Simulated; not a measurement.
Consider GaN.

Input

```
crystal:
  lattice:
    - [-3.1799996605, 0.0, 0.0]
    - [-1.5899998302, -2.75396049, 0.0]
    - [-1.1924998727, -0.6884901225, 10.332]
  atoms:
    - { symbol: Ga, position: [0.1067708333, 0.1067708333, 0.90625] }
    - { symbol: Ga, position: [0.2317708333, 0.2317708333, 0.40625] }
    - { symbol: Ga, position: [0.6276041667, 0.6276041667, 0.15625] }
    - { symbol: Ga, position: [0.5026041667, 0.5026041667, 0.65625] }
    - { symbol: "N", position: [0.3098958333, 0.3098958333, 0.09375] }
    - { symbol: "N", position: [0.1848958333, 0.1848958333, 0.59375] }
    - { symbol: "N", position: [0.5807291667, 0.5807291667, 0.34375] }
    - { symbol: "N", position: [0.4557291667, 0.4557291667, 0.84375] }
basis:
  ecutwfc: 500
kpoints:
  mp_grid: { grid: [10, 10, 3] }
hamiltonian:
  xc: r2scan
scf:
  occupations: { method: gaussian, width: 0.05 }
output:
  forces: true
  stress: true
  eigenvalues: true
  write_density: true
  write_potential: true
  elf: true
  volumetric_format: npy
```

Command:

```sh
dft run input.yaml --threads 2 --pin off --max-ram 5120MiB --backend cpu --events-out ev --progress --plain --runs-dir out
```

Below, planes, directions and counts refer to the conventional cell (a = 5.51 Å, b = 3.18 Å, c = 10.42 Å, α = 90.00°, β = 97.59°, γ = 90.00°).

Space group Cm; not relaxed (largest force 1.5 eV/Å).

Computed with DFT r2SCAN, scalar-relativistic, plane waves, PAW.

Question: What will maps of the valence pseudo-density and electron localisation function show?

Answer: Ga–N (1.94 Å): ρ is about 0.77 e/Å³ halfway; the ELF peaks at about 0.85 in the valence shell of N, 0.7 Å from its nucleus, and is about 0.50 at the midpoint.

Question: Does the calculation make it a metal, or give it a gap?

Answer: It is gapped, with a Kohn–Sham gap of 1.3 eV on the k-point mesh (the band edges may lie off the mesh, which would make the gap smaller).

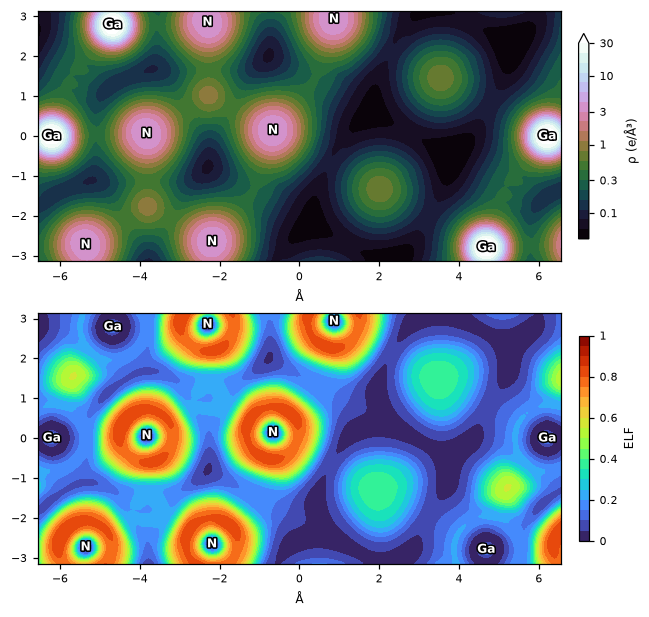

Computed valence pseudo-density and electron localisation function on the (111) plane of the conventional cell, in this order. Atoms just off the plane (Ga, 0.7 Å away) can leave unmarked features too.

The r2SCAN single point behind this (8 atoms in its input) took 55 s on 2 threads of virtual AMD Turin (Zen 5), with a peak memory of 0.78 GiB. The host was shared, and the program was a development build.
